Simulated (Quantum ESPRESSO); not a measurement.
## Pb: geometry relaxation (part 1 of 3)

Pb (2 atoms in the cell), computed with Kohn-Sham DFT of a periodic cell, PBEsol, GBRV 1.5 PBEsol, no spin polarisation (Quantum ESPRESSO 7.5).

The structure derives from a Materials Project entry.

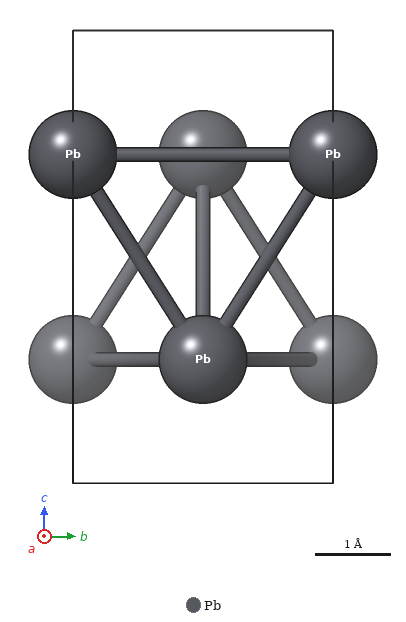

**Figure 1.** The starting structure (ball-and-stick view of the cell 2 times as large as that of the calculation, set on its symmetry axes, along the a axis). An atom can appear more than once, as a periodic image.

## Input
```
&CONTROL
  calculation = 'relax'
  prefix = 'pwscf'
  outdir = './tmp'
  pseudo_dir = './pseudo'
  tprnfor = .true.
  tstress = .true.
  disk_io = 'low'
  nstep = 40
  forc_conv_thr = 0.0004
  etot_conv_thr = 1d-05
/
&SYSTEM
  ibrav = 0
  A = 3.5066724
  nat = 2
  ntyp = 1
  ecutwfc = 45
  ecutrho = 360
  nbnd = 21
  occupations = 'smearing'
  smearing = 'fd'
  degauss = 0.00367493
/
&ELECTRONS
  conv_thr = 4d-10
  electron_maxstep = 120
  mixing_beta = 0.5
/
&IONS
  ion_dynamics = 'bfgs'
/
ATOMIC_SPECIES
Pb   207.2000 pb_pbesol_v1.uspp.F.UPF
CELL_PARAMETERS alat
   0.8665214388   -0.4991398569    0.0000000000
   0.8665214388    0.4991398569    0.0000000000
  -0.6032678266    0.0000000000    1.7381791545
ATOMIC_POSITIONS alat
Pb     1.1363353122    0.0000000000    1.2624259621
Pb    -0.0065602612    0.0000000000    0.4757531924
K_POINTS automatic
5 5 3 0 0 0
```

Run as:
```bash
OMP_NUM_THREADS=1 mpirun -n 2 pw.x -nk 2 -in pw.in > pw.out
```

## The program's output
```
This program is part of the open-source Quantum ESPRESSO suite
     for quantum simulation of materials; please cite
         "P. Giannozzi et al., J. Phys.:Condens. Matter 21 395502 (2009);
         "P. Giannozzi et al., J. Phys.:Condens. Matter 29 465901 (2017);
         "P. Giannozzi et al., J. Chem. Phys. 152 154105 (2020);
          URL
     in publications or presentations arising from this work. More details at

     Message from routine setup:
     using ibrav=0 with symmetry is DISCOURAGED, use correct ibrav instead

     K-points division:     npool     =       2
     Subspace diagonalization in iterative solution of the eigenvalue problem:
     a serial algorithm will be used

     G-vector sticks info
     --------------------
     sticks:   dense  smooth     PW     G-vecs:    dense   smooth      PW
     Sum        1073     547    163                50365    17833    3095

     Using Slab Decomposition

     bravais-lattice index     =            0
     lattice parameter (alat)  =       6.6267  a.u.
     unit-cell volume          =     437.5304 (a.u.)^3
     number of atoms/cell      =            2
     number of atomic types    =            1
     number of electrons       =        28.00
     number of Kohn-Sham states=           21
     kinetic-energy cutoff     =      45.0000  Ry
     charge density cutoff     =     360.0000  Ry
     scf convergence threshold =      4.0E-10
     mixing beta               =       0.5000
     number of iterations used =            8  plain     mixing
     energy convergence thresh.=      1.0E-05
     force convergence thresh. =      4.0E-04
     Exchange-correlation= SLA  PW   PSX  PSC
                           (   1   4  10   8   0   0   0)
     nstep                     =           40

     celldm(1)=   6.626650  celldm(2)=   0.000000  celldm(3)=   0.000000
     celldm(4)=   0.000000  celldm(5)=   0.000000  celldm(6)=   0.000000

     crystal axes: (cart. coord. in units of alat)
               a(1) = (   0.866521  -0.499140   0.000000 )
               a(2) = (   0.866521   0.499140   0.000000 )
               a(3) = (  -0.603268   0.000000   1.738179 )

     reciprocal axes: (cart. coord. in units 2 pi/alat)
               b(1) = (  0.577020 -1.001723  0.200266 )
               b(2) = (  0.577020  1.001723  0.200266 )
               b(3) = ( -0.000000  0.000000  0.575315 )

     PseudoPot. # 1 for Pb read from file:
     pb_pbesol_v1.uspp.F.UPF
     Pseudo is Ultrasoft + core correction, Zval = 14.0
     Generated by new atomic code, or converted to UPF format
     Using radial grid of  899 points,  6 beta functions with:
                l(1) =   0
                l(2) =   0
                l(3) =   1
                l(4) =   1
                l(5) =   2
                l(6) =   2
     Q(r) pseudized with  6 coefficients,  rinner =    1.000   1.000   1.000
                                                       1.000   1.000

     atomic species   valence    mass     pseudopotential
     Pb               14.00   207.20000     Pb( 1.00)

      4 Sym. Ops., with inversion, found

   Cartesian axes

     site n.     atom                  positions (alat units)
         1        Pb     tau(   1) = (   1.1363353   0.0000000   1.2624260  )
         2        Pb     tau(   2) = (  -0.0065603   0.0000000   0.4757532  )

     number of k points=    24  Fermi-Dirac smearing, width (Ry)=  0.0037
                       cart. coord. in units 2pi/alat
        k(    1) = (   0.0000000   0.0000000   0.0000000), wk =   0.0266667
        k(    2) = (   0.0000000   0.0000000   0.1917716), wk =   0.0533333
        k(    3) = (   0.1154040   0.2003447   0.0400531), wk =   0.1066667
        k(    4) = (   0.1154040   0.2003447   0.2318247), wk =   0.1066667
        k(    5) = (   0.1154040   0.2003447  -0.1517184), wk =   0.1066667
        k(    6) = (   0.2308079   0.4006893   0.0801062), wk =   0.1066667
        k(    7) = (   0.2308079   0.4006893   0.2718778), wk =   0.1066667
        k(    8) = (   0.2308079   0.4006893  -0.1116653), wk =   0.1066667
        k(    9) = (   0.2308079   0.0000000   0.0801062), wk =   0.0533333
        k(   10) = (   0.2308079   0.0000000   0.2718778), wk =   0.0533333
        k(   11) = (   0.2308079   0.0000000  -0.1116653), wk =   0.0533333
        k(   12) = (   0.3462119   0.2003447   0.1201593), wk =   0.1066667
        k(   13) = (   0.3462119   0.2003447   0.3119309), wk =   0.1066667
        k(   14) = (   0.3462119   0.2003447  -0.0716122), wk =   0.1066667
        k(   15) = (  -0.1154040  -0.6010340  -0.0400531), wk =   0.1066667
        k(   16) = (  -0.1154040  -0.6010340   0.1517184), wk =   0.1066667
        k(   17) = (  -0.1154040  -0.6010340  -0.2318247), wk =   0.1066667
        k(   18) = (   0.0000000  -0.4006893   0.0000000), wk =   0.0533333
        k(   19) = (   0.0000000  -0.4006893   0.1917716), wk =   0.1066667
        k(   20) = (   0.4616158   0.0000000   0.1602125), wk =   0.0533333
        k(   21) = (   0.4616158   0.0000000   0.3519840), wk =   0.0533333
        k(   22) = (   0.4616158   0.0000000  -0.0315591), wk =   0.0533333
        k(   23) = (  -0.0000000  -0.8013786   0.0000000), wk =   0.0533333
        k(   24) = (  -0.0000000  -0.8013786   0.1917716), wk =   0.1066667

     Dense  grid:    50365 G-vectors     FFT dimensions: (  45,  45,  75)

     Smooth grid:    17833 G-vectors     FFT dimensions: (  30,  30,  54)

     Check: negative core charge=   -0.000002

     Initial potential from superposition of free atoms

     starting charge      27.9958, renormalised to      28.0000

     negative rho (up, down):  3.109E-02 0.000E+00
     Starting wfcs are   18 randomized atomic wfcs +    3 random wfcs

     Self-consistent Calculation

     iteration #  1     ecut=    45.00 Ry     beta= 0.50
     Davidson diagonalization with overlap
     ethr =  1.00E-02,  avg # of iterations =  4.6

     Threshold (ethr) on eigenvalues was too large:
     Diagonalizing with lowered threshold

     Davidson diagonalization with overlap
     c_bands:  2 eigenvalues not converged
     ethr =  2.38E-05,  avg # of iterations =  6.5

     negative rho (up, down):  3.114E-02 0.000E+00

     total energy              =    -327.76163568 Ry
     estimated scf accuracy    <       0.00680649 Ry

     iteration #  2     ecut=    45.00 Ry     beta= 0.50
     Davidson diagonalization with overlap
     ethr =  2.43E-05,  avg # of iterations =  2.1

     negative rho (up, down):  3.132E-02 0.000E+00

     total energy              =    -327.76258961 Ry
     estimated scf accuracy    <       0.00103545 Ry

     iteration #  3     ecut=    45.00 Ry     beta= 0.50
     Davidson diagonalization with overlap
     ethr =  3.70E-06,  avg # of iterations =  3.0

     negative rho (up, down):  3.148E-02 0.000E+00

     total energy              =    -327.76279042 Ry
     estimated scf accuracy    <       0.00029494 Ry

     iteration #  4     ecut=    45.00 Ry     beta= 0.50
     Davidson diagonalization with overlap
     c_bands:  1 eigenvalues not converged
     c_bands:  1 eigenvalues not converged
     ethr =  1.05E-06,  avg # of iterations =  7.0

     negative rho (up, down):  3.165E-02 0.000E+00

     total energy              =    -327.76285447 Ry
     estimated scf accuracy    <       0.00001891 Ry

     iteration #  5     ecut=    45.00 Ry     beta= 0.50
     Davidson diagonalization with overlap
     c_bands:  3 eigenvalues not converged
     c_bands:  2 eigenvalues not converged
     c_bands:  3 eigenvalues not converged
     ethr =  6.75E-08,  avg # of iterations = 10.9

     negative rho (up, down):  3.176E-02 0.000E+00

     total energy              =    -327.76287719 Ry
     estimated scf accuracy    <       0.00000078 Ry

     iteration #  6     ecut=    45.00 Ry     beta= 0.50
     Davidson diagonalization with overlap
     ethr =  2.78E-09,  avg # of iterations =  6.2

     negative rho (up, down):  3.181E-02 0.000E+00

     total energy              =    -327.76287749 Ry
     estimated scf accuracy    <       0.00000008 Ry

     iteration #  7     ecut=    45.00 Ry     beta= 0.50
     Davidson diagonalization with overlap
     ethr =  2.97E-10,  avg # of iterations =  5.0

     negative rho (up, down):  3.180E-02 0.000E+00

     total energy              =    -327.76287752 Ry
     estimated scf accuracy    <          2.9E-09 Ry

     iteration #  8     ecut=    45.00 Ry     beta= 0.50
     Davidson diagonalization with overlap
     ethr =  1.04E-11,  avg # of iterations =  5.0

     negative rho (up, down):  3.181E-02 0.000E+00

     total energy              =    -327.76287752 Ry
     estimated scf accuracy    <          5.0E-10 Ry

     iteration #  9     ecut=    45.00 Ry     beta= 0.50
     Davidson diagonalization with overlap
     ethr =  1.79E-12,  avg # of iterations =  3.7

     negative rho (up, down):  3.181E-02 0.000E+00

     End of self-consistent calculation

          k = 0.0000 0.0000 0.0000 (  2209 PWs)   bands (ev):

    -6.9840  -6.8649  -6.8639  -6.8620  -6.8612  -6.8472  -6.7257  -6.7238
    -6.6891  -6.6729  -1.4032   1.6805   6.0806  16.2839  16.4873  16.5323
    16.5878  16.7106  17.8621  17.8848  19.3308

          k = 0.0000 0.0000 0.1918 (  2226 PWs)   bands (ev):

    -7.0026  -6.8736  -6.8696  -6.8639  -6.8593  -6.8167  -6.7644  -6.7622
    -6.6426  -6.6273  -1.0274   0.5999   8.2344  12.5366  15.7867  15.8165
    17.4615  17.5983  17.8781  17.8830  19.2196

          k = 0.1154 0.2003 0.0401 (  2213 PWs)   bands (ev):

    -6.9580  -6.9033  -6.8827  -6.8114  -6.8022  -6.7855  -6.7289  -6.7253
    -6.6938  -6.6779  -0.7146   2.1672   6.9027  11.5758  13.1664  14.7270
    15.8217  16.5116  17.8596  17.8821  18.0214

          k = 0.1154 0.2003 0.2318 (  2230 PWs)   bands (ev):

    -6.9844  -6.8911  -6.8794  -6.8276  -6.8079  -6.7856  -6.7569  -6.7374
    -6.6499  -6.6376  -0.2178   0.9570   9.5602  11.0881  12.5099  14.0110
    14.3770  16.3532  17.8019  17.8627  17.9222

          k = 0.1154 0.2003-0.1517 (  2226 PWs)   bands (ev):

    -6.9934  -6.8758  -6.8511  -6.8345  -6.8067  -6.7803  -6.7482  -6.7444
    -6.6964  -6.6316  -0.4863   1.4827   8.2002  11.6651  12.9344  14.1376
    14.2136  16.9081  17.5599  17.8913  17.9053

          k = 0.2308 0.4007 0.0801 (  2228 PWs)   bands (ev):

    -6.9822  -6.9405  -6.9207  -6.8810  -6.7984  -6.7002  -6.6985  -6.6356
    -6.6173  -6.5900   1.1614   3.3125   7.1804   8.1124  10.0481  13.3087
    14.3423  14.4622  16.4545  17.4704  17.8997

          k = 0.2308 0.4007 0.2719 (  2234 PWs)   bands (ev):

    -7.0255  -6.9271  -6.8956  -6.8437  -6.8188  -6.7481  -6.6596  -6.6321
    -6.6142  -6.5951   1.7333   2.2732   6.9800   9.1302  11.4584  12.7936
    13.0203  15.1889  15.5297  16.6894  17.8848

          k = 0.2308 0.4007-0.1117 (  2230 PWs)   bands (ev):

    -7.0284  -6.9069  -6.8861  -6.8497  -6.8399  -6.7271  -6.6556  -6.6298
    -6.6232  -6.6160   1.2663   3.0264   7.5717   8.0432   9.9321  12.7055
    14.8173  15.3926  16.5757  17.8755  17.8888

          k = 0.2308 0.0000 0.0801 (  2220 PWs)   bands (ev):

    -6.9757  -6.8800  -6.8751  -6.8185  -6.7955  -6.7785  -6.7398  -6.7394
    -6.7237  -6.6413  -0.6663   1.9731   7.2341  11.9025  12.5872  14.3460
    15.7937  16.5583  17.7345  17.8896  17.9135

          k = 0.2308 0.0000 0.2719 (  2220 PWs)   bands (ev):

    -6.9922  -6.8878  -6.8578  -6.8361  -6.8049  -6.7828  -6.7723  -6.7410
    -6.6648  -6.6171  -0.1269   0.8031  10.3345  10.8057  12.0624  13.5681
    14.1820  16.8780  17.6043  17.8884  17.9073

          k = 0.2308 0.0000-0.1117 (  2217 PWs)   bands (ev):

    -6.9559  -6.9042  -6.8921  -6.8181  -6.8071  -6.7825  -6.7413  -6.7276
    -6.6753  -6.6617  -0.6017   1.7761   7.5874  11.2895  13.7577  14.8057
    15.0990  15.7757  17.8343  17.8886  17.9683

          k = 0.3462 0.2003 0.1202 (  2232 PWs)   bands (ev):

    -6.9430  -6.9046  -6.8783  -6.8386  -6.7966  -6.7692  -6.7310  -6.6800
    -6.6640  -6.6005   0.6928   2.7435   8.6351   9.0876  10.1264  11.8167
    12.9540  15.3723  17.3506  17.8948  17.8968

          k = 0.3462 0.2003 0.3119 (  2238 PWs)   bands (ev):

    -6.9737  -6.8828  -6.8662  -6.8270  -6.8199  -6.7926  -6.7129  -6.6816
    -6.6331  -6.6114   1.1556   1.8955   8.6533  10.0922  11.1452  11.9526
    12.6046  13.5485  16.8127  17.8434  17.9087

          k = 0.3462 0.2003-0.0716 (  2233 PWs)   bands (ev):

    -6.9424  -6.9032  -6.8770  -6.8303  -6.7962  -6.7656  -6.7382  -6.6818
    -6.6713  -6.6016   0.5932   3.0138   8.2488   9.1400   9.9521  11.8864
    12.8021  15.9507  17.8028  17.8944  17.8987

          k =-0.1154-0.6010-0.0401 (  2230 PWs)   bands (ev):

    -6.9544  -6.9036  -6.8813  -6.8311  -6.8152  -6.7253  -6.6965  -6.6779
    -6.6497  -6.5742   2.1844   3.5160   7.0444   8.2434  10.1398  10.5563
    11.4477  14.0973  17.1026  17.8946  17.8967

          k =-0.1154-0.6010 0.1517 (  2238 PWs)   bands (ev):

    -6.9700  -6.9053  -6.8583  -6.8422  -6.8147  -6.7215  -6.6739  -6.6668
    -6.6598  -6.5953   2.5585   2.9526   7.3997   7.9586   9.3983  11.5823
    12.4310  13.7925  16.6440  17.5151  17.8954

          k =-0.1154-0.6010-0.2318 (  2238 PWs)   bands (ev):

    -6.9653  -6.9092  -6.8499  -6.8354  -6.8231  -6.7342  -6.6851  -6.6714
    -6.6520  -6.5834   2.2696   3.3651   7.0286   8.4383   9.7146  10.5800
    12.0039  14.6432  16.1896  17.8872  17.8968

          k = 0.0000-0.4007 0.0000 (  2237 PWs)   bands (ev):

    -6.9424  -6.8945  -6.8877  -6.8145  -6.8126  -6.7595  -6.7450  -6.6872
    -6.6699  -6.5948   0.5524   3.1915   7.9562   9.4624   9.5954  12.1873
    12.2905  16.7077  17.8868  17.8954  18.2265

          k = 0.0000-0.4007 0.1918 (  2234 PWs)   bands (ev):

    -6.9668  -6.8861  -6.8782  -6.8327  -6.8137  -6.7757  -6.7205  -6.6709
    -6.6581  -6.5995   0.9328   2.2717   8.6821   9.6680  10.5201  11.9301
    13.0391  14.2120  16.7087  17.8958  17.8963

          k = 0.4616 0.0000 0.1602 (  2219 PWs)   bands (ev):

    -7.0266  -6.9039  -6.8826  -6.8520  -6.8518  -6.7221  -6.6479  -6.6371
    -6.6284  -6.6098   1.3831   2.7469   7.5037   8.1107  10.5522  12.6860
    14.1901  15.5702  16.5795  17.6140  17.8937

          k = 0.4616 0.0000 0.3520 (  2232 PWs)   bands (ev):

    -7.0113  -6.9369  -6.8984  -6.8326  -6.8313  -6.7483  -6.6613  -6.6326
    -6.6140  -6.5949   1.5300   2.5197   6.9286   9.1744  10.8775  12.9437
    13.5643  15.0163  15.4615  16.8643  17.8738

          k = 0.4616 0.0000-0.0316 (  2235 PWs)   bands (ev):

    -6.9840  -6.9389  -6.9050  -6.8822  -6.8019  -6.7170  -6.6867  -6.6331
    -6.6187  -6.5989   1.0863   3.4474   7.2299   8.0363   9.6983  13.2538
    14.5186  14.7411  16.4799  17.6110  17.9038

          k =-0.0000-0.8014 0.0000 (  2235 PWs)   bands (ev):
```

Time and hardware: the PBEsol relaxation behind this (2 atoms in its input) needed 2 min (wall time) on 2 MPI ranks of Intel Xeon 6975P-C (Granite Rapids). The host was shared with other jobs, which can slow a run.
